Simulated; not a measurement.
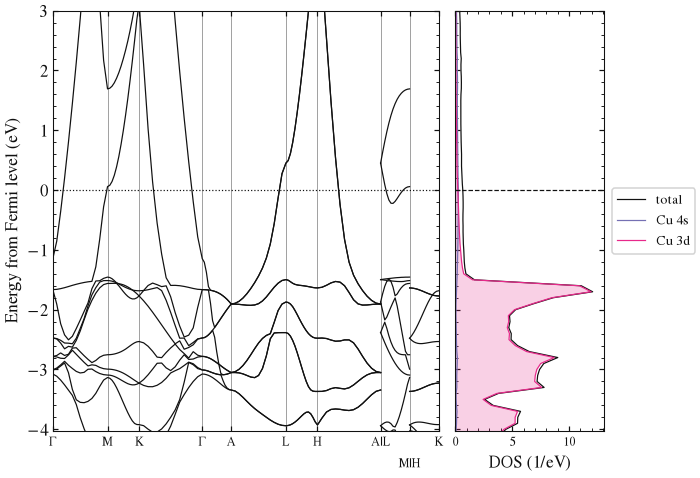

What does this figure show?

Band structure and density of states of Cu, space group P6_3/mmc, 2 atoms in the cell. Level of theory: DFT PBEsol, scalar-relativistic, plane waves, PAW, no spin polarisation, 18×18×10 k mesh, 420 eV cutoff. Energies are counted from the Fermi level. The partial curves are projected on Löwdin-orthogonalised atomic shells; they sum to less than the total at higher energies, where shells without a projector contribute.

A metal: 2 bands cross the Fermi level along this path. The density of states at the Fermi level is about 0.65 per eV and cell (mean within 0.25 eV), or 0.33 per atom. By projected weight, the states within 0.3 eV of the Fermi level are Cu 4s (55 %) and Cu 3d (45 %); the projections cover about 75 % of the total there. The tallest peak in the window is at −1.7 eV; by projected weight it is Cu 3d almost alone.

Time and hardware: the PBEsol single point behind this (2 atoms in its input) took 17 s of wall time on one thread of Intel Xeon 6975P-C (Granite Rapids), with a peak memory of 0.49 GiB. The host was shared, and the program was a development build.
